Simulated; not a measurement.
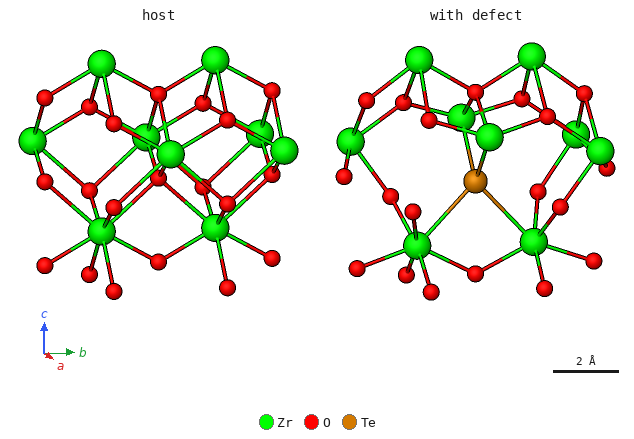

Left: perfect ZrO₂. Right: the same region with one point defect, after relaxing the atoms in a supercell of 48 sites. The picture is a ball-and-stick view of the atoms within 4.6 Å of one point, in a slice 5.0 Å thick across the line of sight, seen slightly off an axis.

Method: DFT PBE, scalar-relativistic, plane waves, PAW. (plane-wave cutoff 420 eV; k-point mesh 2 × 2 × 2; occupations gaussian; smearing width 0.01 eV; mesh shifted by (0.5, 0.5, 0.5); no spin polarisation) The cell is small and the k-mesh coarse, so the numbers are rough. The axes drawn are those of the host's conventional cell.

Question: What kind of defect was made?

Answer: An oxygen atom is replaced by tellurium.

The charge state of the cell is 0.

Question: What does the relaxation do around it?

Answer: In the host the O atom has 4 Zr at 2.08 to 2.43 Å; the Te atom ends with 4 Zr at 2.69 to 2.71 Å, 6 O at 2.81 to 2.94 Å. Of the host's atoms, a zirconium atom moves furthest from its site, by 0.65 Å. The Te atom itself moves about 0.09 Å from where it was put, the exact value depending on how a shift of the host is counted. Relaxing the atoms from the host's sites lowers the energy by 12.10 eV. At a tolerance of 0.02 Å the relaxed supercell has space group Fmm2.

Wall times with 48 atoms in the input, where recorded: PBE single point, 7.9 s on 4 threads of AMD EPYC 7R43 (Zen 3); PBE relaxation, 8 min on 4 threads of Arm Neoverse V1. The times give a sense of scale, and aren't a controlled comparison. The machines were shared with other jobs. The program was a development build.
